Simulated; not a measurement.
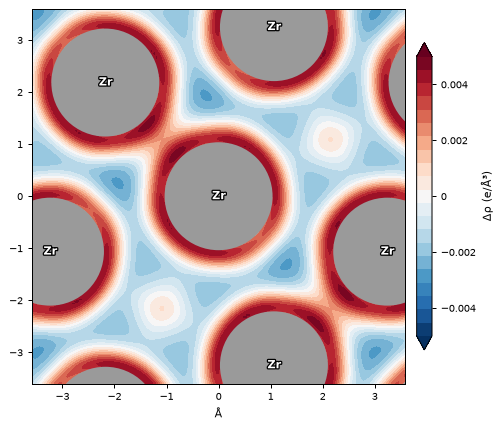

Zr2Rh: difference of two self-consistent densities at the same geometry, ρ(LDA) − ρ(PBE), on the (001) plane of the conventional cell. Grey discs cover the cores, where the PAW densities can't be compared. Cores are masked to 1.0 Å (Zr) and 0.9 Å (Rh).

Space group Ibam. The cell comes from a database of computed structures, not from a measurement.

Both runs: unnamed code, scalar-relativistic, plane waves and PAW, same cutoff, k-points and PAW files (made with PBE).

```xyz
12
Lattice="6.4775 0.0000 0.0000 0.0000 6.4960 0.0000 0.0000 0.0000 5.6797" Properties=species:S:1:pos:R:3 pbc="T T T"
Zr    1.0879    5.4043    0.0000
Zr    4.3267    2.1563    2.8398
Zr    5.3896    1.0917    0.0000
Zr    2.1509    4.3397    2.8398
Zr    2.1509    2.1563    0.0000
Zr    5.3896    5.4043    2.8398
Zr    1.0879    1.0917    2.8398
Zr    4.3267    4.3397    0.0000
Rh    3.2388    0.0000    1.4199
Rh    0.0000    3.2480    4.2598
Rh    0.0000    3.2480    1.4199
Rh    3.2388    0.0000    4.2598
```

Question: What differs between the two levels of theory?

Answer: Against PBE, and outside the masked cores, the largest gain lies at the edge of the masked core of Rh, and the largest loss, 0.003 e/Å³, lies 2.0 Å from a zirconium nucleus and 2.6 Å from a rhodium one.
Bader charges are Zr +0.90 and Rh −1.81 e with PBE and Zr +0.86 and Rh −1.73 e with LDA. Among metals such charges hang on how the charge between the atoms is shared out.
At this volume the pressure is 1 GPa with PBE and −8 GPa with LDA.

Run times: 26 s (LDA) and 29 s (base cell), on 2 threads of Arm Neoverse V2, with other jobs on the host.
